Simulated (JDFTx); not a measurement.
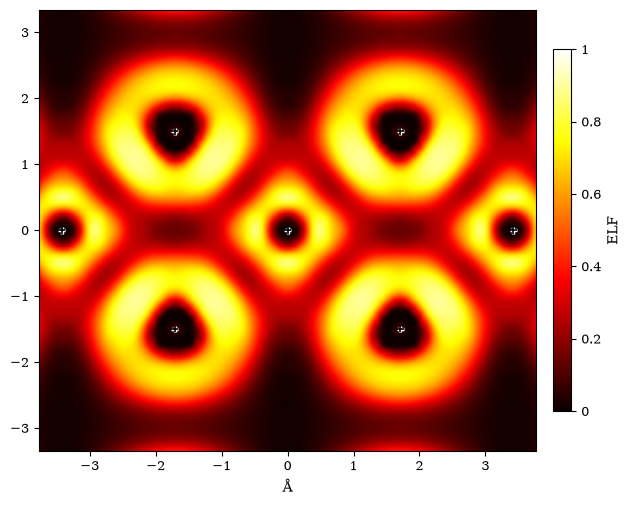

The ELF on a plane through atoms (crosses mark nuclei in the plane).

Theory: JDFTx, Kohn-Sham DFT of a periodic cell, PBEsol, PseudoDojo-SR-PBEsol-0.4.1-standard.

Candidates:
A. Si2Mo, a = 3.22 Å, b = 3.22 Å, c = 7.91 Å, α = 90.00°, β = 90.00°, γ = 90.00°. Space group I4/mmm; not relaxed (largest force 0.4 eV/Å); computed pressure about −7 GPa in this cell.
B. PtS, a = 3.42 Å, b = 3.42 Å, c = 5.99 Å, α = 90.00°, β = 90.00°, γ = 90.00°. Space group P4₂/mmc; a cell that goes back to a database of computed crystals (as listed there, or changed since), not necessarily the ambient phase; computed pressure about 7 GPa in this cell.
C. Li2S, a = 5.69 Å, b = 5.69 Å, c = 5.69 Å, α = 90.00°, β = 90.00°, γ = 90.00°. Space group Fm-3m.

Which candidate gave the map?

Candidate B: PtS on the (010) plane of the conventional cell, which holds Pt and S. Pt–S (2.27 Å): the ELF peaks at about 0.90 in the valence shell of S, 0.7 Å from its nucleus, and is about 0.45 at the midpoint.

Time and hardware: 3 timed runs behind this (PBEsol equation of state; inputs of 3 to 4 atoms) took 82 s to 15 min of wall time each, on one thread of Arm Neoverse V1 or Intel Xeon 6975P-C (Granite Rapids). Launch command of the longest: `jdftx -c 1 -i Si2Mo.in -o Si2Mo.out`. The hosts were shared with other jobs, which can slow a run.
